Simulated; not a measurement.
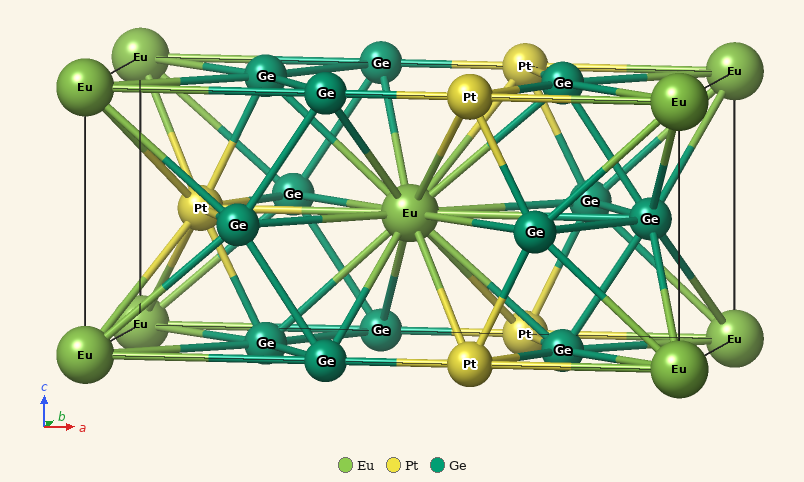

The crystal in a ball-and-stick representation, seen slightly off an axis. The frame is the simulation cell; atoms at its boundary are shown with their periodic copies.

```xyz
10
Lattice="0.0000 0.0000 9.9726 4.4234 0.0000 0.0000 0.0000 4.4234 0.0000" Properties=species:S:1:pos:R:3 pbc="T T T"
Eu    0.0000    0.0000    0.0000
Eu    2.2117    2.2117    4.9863
Pt    2.2117    2.2117    1.4711
Pt    0.0000    0.0000    6.4574
Ge    0.0000    0.0000    4.0339
Ge    2.2117    2.2117    9.0202
Ge    0.0000    2.2117    2.5618
Ge    2.2117    0.0000    7.5481
Ge    2.2117    0.0000    2.5618
Ge    0.0000    2.2117    7.5481
```

Computational set-up: unnamed code, DFT, PAW plane waves, r2SCAN+U, a 500 eV plane-wave basis, a 3×5×5 mesh of k-points, Fermi-Dirac smearing of 0.061 eV, U = 7.34 eV and J = 0.90 eV on Eu f, collinear spins.

Give the magnetic order and the moments.

Answer. In the lowest state found: antiferromagnetic (within this cell). Site moments: 1 Eu +7.0 μB and 1 Eu −7.0 μB. The net spin moment of the whole cell is 0.0 μB.

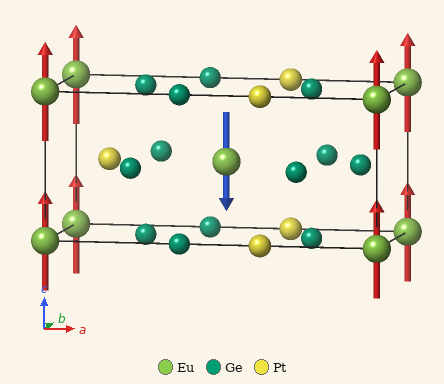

Arrows are the site magnetic moments above 0.25 μB; longer means larger, and red and blue are up and down (without spin-orbit coupling the axis itself is arbitrary).

The geometry is that of a measured structure from the Crystallography Open Database, scaled to 97.3 % of the listed volume, without relaxation. It was run through an electronic-structure code as a DFT input.

At this level of theory the cell isn't at rest (compressed, at 5 GPa), so its distances can differ from those at equilibrium, the more so the softer the solid, and its magnetic state may change on relaxation.

The run behind this (10 atoms in its input) needed 3.8 min on 2 threads (processor not recorded). The program was a development build.
